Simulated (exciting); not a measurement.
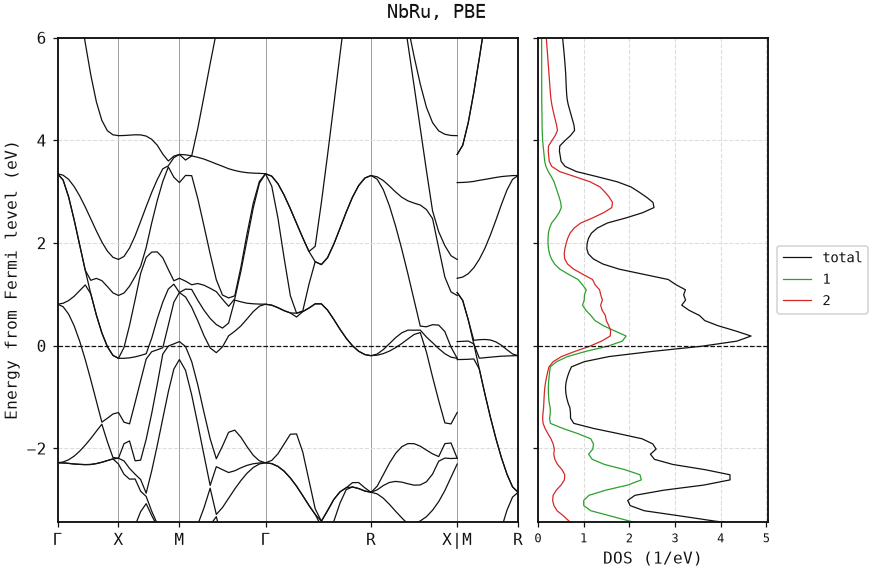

Band structure and density of states. Energies are counted from the Fermi level. The partial curves are projected inside the muffin-tin spheres; the rest of the total lies in parts that aren't drawn and between the spheres.

Calculation on CsCl-type NbRu, space group Pm-3m, 2 atoms in the cell; cubic a = 3.184 Å.

Method: PBE with D2 dispersion, all-electron LAPW+lo, shipped species files, valence relativity iora*, no spin polarisation, no spin-orbit coupling, 8×8×8 k mesh, Fermi-Dirac smearing of 0.01 eV (exciting sodium).

**Assign each number in the legend. The candidates: Nb d, Ru d.**

1 is Ru d; 2 is Nb d.

**Is there a gap at the Fermi level?**

A metal: bands cross the Fermi level along this path.

With so many states at the Fermi level a magnetic or distorted state may lie lower. Bands are joined in order of energy, so crossings between the computed points show as kinks or gaps.

Cost: the PBE+D2 band structure behind this (2 atoms in its input) needed 61 s (wall time) on one thread of Arm Neoverse V2. Command: `OMP_NUM_THREADS=1 exciting_smp`. The host was shared, so the time is rough.
